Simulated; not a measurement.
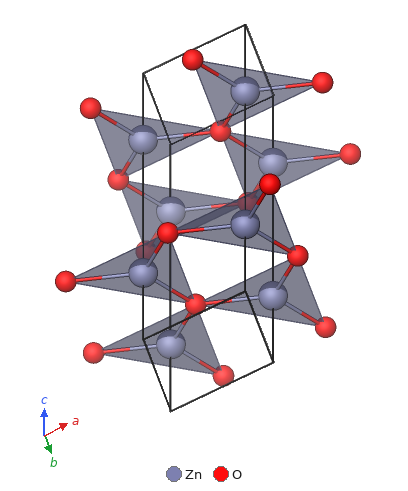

This polyhedral model is shown from a general direction. One conventional unit cell is framed, with atoms on its boundary repeated. A few atoms beyond the faces are included.

ZnO, space group P6_3/mmc (No. 194), a = 3.19 Å, b = 3.19 Å, c = 7.34 Å, α = 90.00°, β = 90.00°, γ = 120.00°.

Electronic-structure method: DFT LDA, scalar-relativistic, plane waves, PAW. Parameters: a 420 eV plane-wave basis, Brillouin-zone sampling on a 9×9×4 mesh, Gaussian smearing of 0.05 eV, no spin polarisation.

What is the electronic character?

Answer. A semiconductor at this level, with a gap of 0.79 eV on the k-mesh (the true edges may lie between mesh points, so the gap can be somewhat smaller).

Give the pressure and its sign.

Answer. The computed pressure is 0.3 GPa (compressed: it would expand). The stress isn't hydrostatic: its largest component is 1.6 GPa in size.

It derives from a structure listed in the Materials Project. The cell was then strained or its atoms displaced on purpose. It was run through an electronic-structure code as a DFT input.

Time and hardware: the LDA single point behind this (4 atoms in its input) took 3.2 s of wall time on one thread (processor not recorded). Command: `dft run input.yaml --threads 1 --pin off --max-ram 1228MiB --backend cpu --events-out ev --progress --plain --runs-dir out`. The program was a development build.
